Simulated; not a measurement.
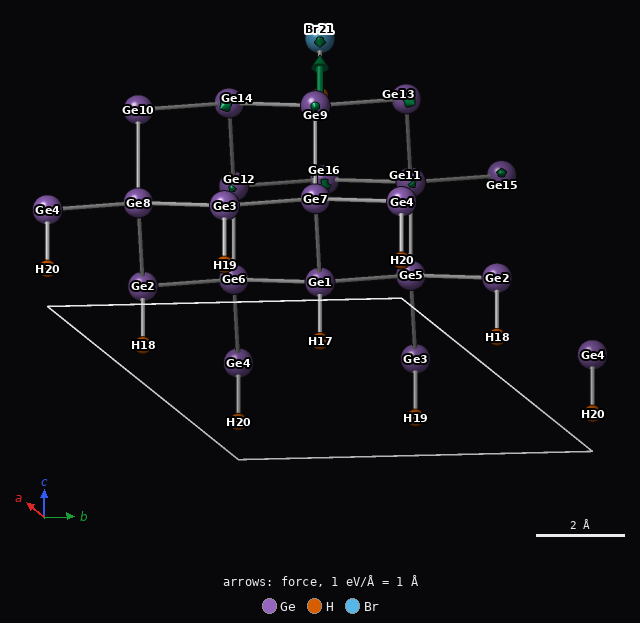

Starting geometry of a slab of composition Ge16H5Br (cut from the Fd-3m phase) with the computed forces as green arrows. A ball-and-stick model of the cell of the calculation, outlined in the plane, without the vacuum (origin shifted), seen from a free direction.

Case: 1 HBr a cell, inverted, over a hollow Ge-Ge site. The slab is the (1 1 1) face of Ge with HBr on it. 8 atoms are held fixed.

All numbers below come from DFT PBE+D3(BJ), scalar-relativistic, plane waves, PAW. (plane-wave cutoff 420 eV; k-point mesh 3 × 3 × 1; occupations gaussian; smearing width 0.1 eV; no spin polarisation; dipole correction; atoms relaxed in a fixed cell; force threshold 0.04 eV/Å; at most 100 steps)

### Is this structure relaxed? If not, where do the atoms go?

It isn't relaxed: the largest force vector, on an H atom, is 1.12 eV/Å. The final displacements follow the starting forces only in part (cosine between the two patterns 0.58). After 8 accepted moves (9 points after the start) the energy has fallen by 0.823 eV per cell of the calculation. The largest force component left free by the constraints goes from 1.1 to 0.026 eV/Å. 1 step only repeated the SCF at the same geometry. An H atom moves most: 0.63 Å along the normal (+c). By element the largest moves are H 0.63 Å, Ge 0.58 Å, Br 0.55 Å. The lattice vectors keep their values. Near-neighbour distances that change, for instance: Br–H 1.529 → 1.446 Å, Ge–Ge 2.467 → 2.539 Å, Ge–Ge 2.467 → 2.424 Å, Ge–Ge 2.466 → 2.488 Å. Among the angles between lasting bonds that change: Ge–Ge–Ge 109.4° → 127.9°, Ge–Ge–Ge 109.6° → 127.3°, Ge–Ge–Ge 109.6° → 92.9°.

Limits of the set-up: the periodic images lie only 8.1 Å apart, so the values are limited by the cell's size.

Cost: the PBE+D3(BJ) relaxation behind this (22 atoms in its input) needed 75 s of wall time on 4 threads of AMD EPYC 9R45 (Zen 5), with a peak memory of 2.8 GiB. Command: `dft run input.yaml --threads 4 --pin off --max-ram 10240MiB --backend cpu --events-out ev --progress --plain --runs-dir out`. The host was shared, so the time is rough. The program was a development build.
